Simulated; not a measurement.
Consider Al4CrGa3N8 (cell with a defect).

```
CELL_PARAMETERS angstrom
3.16827 3.16827 -4.46314
-3.16827 3.16827 4.46314
3.16827 -3.16827 4.46314
ATOMIC_POSITIONS crystal
Al 0.50345 0.50172 0.50172
Al 0.49655 0.99828 0.99828
Al 0.00000 0.99828 0.50172
Al 0.00000 0.50172 0.99828
Cr 0.50000 0.50000 0.00000
Ga 0.50000 0.00000 0.50000
Ga 0.00000 0.00174 0.00174
Ga 0.00000 0.49826 0.49826
N 0.25295 0.36750 0.62046
N 0.24897 0.87045 0.11942
N 0.75103 0.87045 0.62149
N 0.74705 0.36750 0.11455
N 0.75103 0.38058 0.62955
N 0.74705 0.87954 0.13250
N 0.24897 0.87851 0.62955
N 0.25295 0.38545 0.13250
```

Spin-polarised.

The calculation used an electronic-structure code, DFT PBE, scalar-relativistic, plane waves, PAW.

Question: Predict the valence pseudo-density, electron localisation function and spin density between the atoms.

Answer: Al–N (1.91 Å): the density is about 0.68 e/Å³ at the midpoint; the ELF peaks at about 0.90 between the atoms, as expected for a shared but strongly polarised pair.
Cr–N (1.96 Å): ρ at the midpoint is about 0.76 e/Å³; the ELF peaks at about 0.85 in the valence shell of N, 0.6 Å from its nucleus, and is about 0.30 at the midpoint.
Ga–N (1.97 Å): ρ at the midpoint is about 0.71 e/Å³; the ELF peaks at about 0.85 in the valence shell of N, 0.7 Å from its nucleus, and is about 0.45 at the midpoint.
The spin density sits on Cr: +2.2 μB in one cell of 16 atoms: a single local moment. The cell of the calculation (16 atoms) carries 3.0 μB of net spin moment.

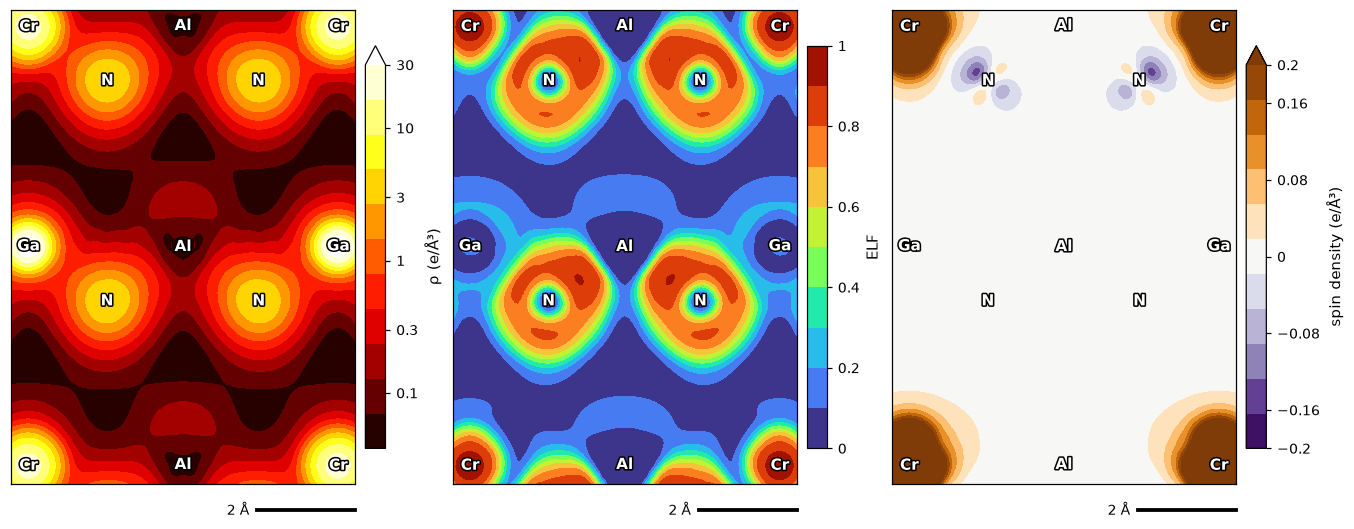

Computed valence pseudo-density, electron localisation function and spin density on the (011) plane of the calculation cell, in this order. 

Time and hardware: the PBE relaxation behind this (16 atoms in its input) took 15 s on 4 threads of Arm Neoverse V1, with a peak memory of 0.68 GiB. Launch command: `dft run input.yaml --threads 4 --pin off --max-ram 10240MiB --backend cpu --events-out ev --progress --plain --runs-dir out`. The host was shared, so the time is rough. The program was a development build.
